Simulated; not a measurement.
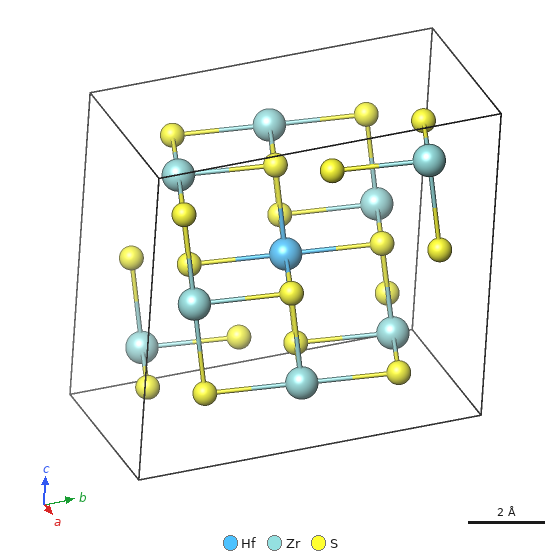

Crystal structure, ball-and-stick style, seen slightly off an axis. The parallelepiped is the supercell. The host is ZrS2, in a cell of 27 sites, and the cell is neutral.

Describe the defect.

Hafnium on a zirconium site (a substitutional impurity). It is bonded to six S in an octahedral arrangement at about 2.6 Å. Some metal-metal contacts may not be counted.

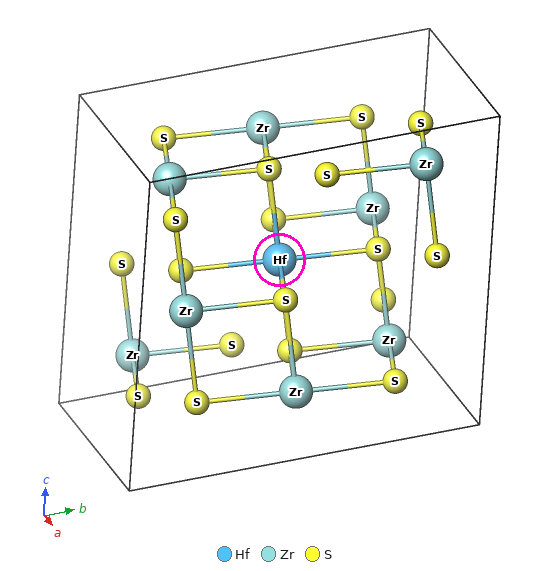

The same cell with a ring at the defect's site.

The atoms were relaxed in the host's cell with DFT PBE, scalar-relativistic, plane waves, PAW.

The PBE relaxation behind this (27 atoms in its input) took 2 min on 4 threads of Arm Neoverse V1, with a peak memory of 2.1 GiB. The machine was shared, and the program was a development build.
